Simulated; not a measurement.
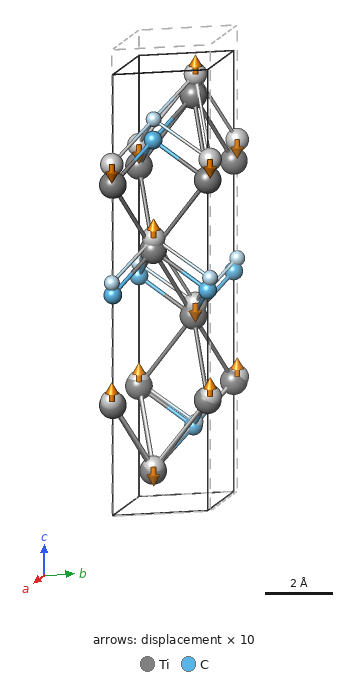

A crystal of Ti$_{2}$C (set up in R-3m), drawn pale, and a changed version of it, drawn solid. The orange arrows show how the atoms are displaced (without the part that the change of the cell carries along), magnified 10 times. A ball-and-stick model of the conventional cell (3 times the calculation's cell), seen slightly off an axis. Lengths and directions refer to the drawn axes.

The calculation used DFT PBEsol, scalar-relativistic, plane waves, PAW. Settings: plane-wave cutoff 420 eV; k-point mesh 18 × 18 × 18; occupations gaussian; smearing width 0.1 eV; no spin polarisation.

Q: What was done to the structure, and with what result?

A: The volume is changed by −12.0 %. The cell's shape and the atoms are relaxed at that volume. The drawn cell changes as follows: a = b 3.053 → 2.945 Å (−3.5 %), c 14.318 → 13.538 Å (−5.5 %); the volume changes by −12.0 %. The largest moves relative to the cell, 0.060 Å, are those of Ti atoms. C stays in place. Among the bonded contacts that change: Ti–Ti 3.064 → 2.819 Å, C–Ti 2.095 → 2.043 Å, Ti–Ti 2.871 → 2.831 Å. The space group stays R-3m (No. 166). Energy change: +104 meV per atom. Pressure: 0.0 GPa before, 24.5 GPa after. It is metallic before and after.

Limits of the set-up: without a dispersion correction the spacing of layers or molecules that only dispersion holds together is unreliable.

Wall-clock times with 3 atoms in the input: PBEsol fixed-volume relaxation, 93 s; PBEsol single point, 1.7 min. They ran on one thread of Arm Neoverse V1. Launch command: `dft run input.yaml --threads 1 --pin off --max-ram 2560MiB --backend cpu --events-out ev --progress --plain --runs-dir out`. The times give a sense of scale, and aren't a controlled comparison. The hosts were shared, and the program was a development build.
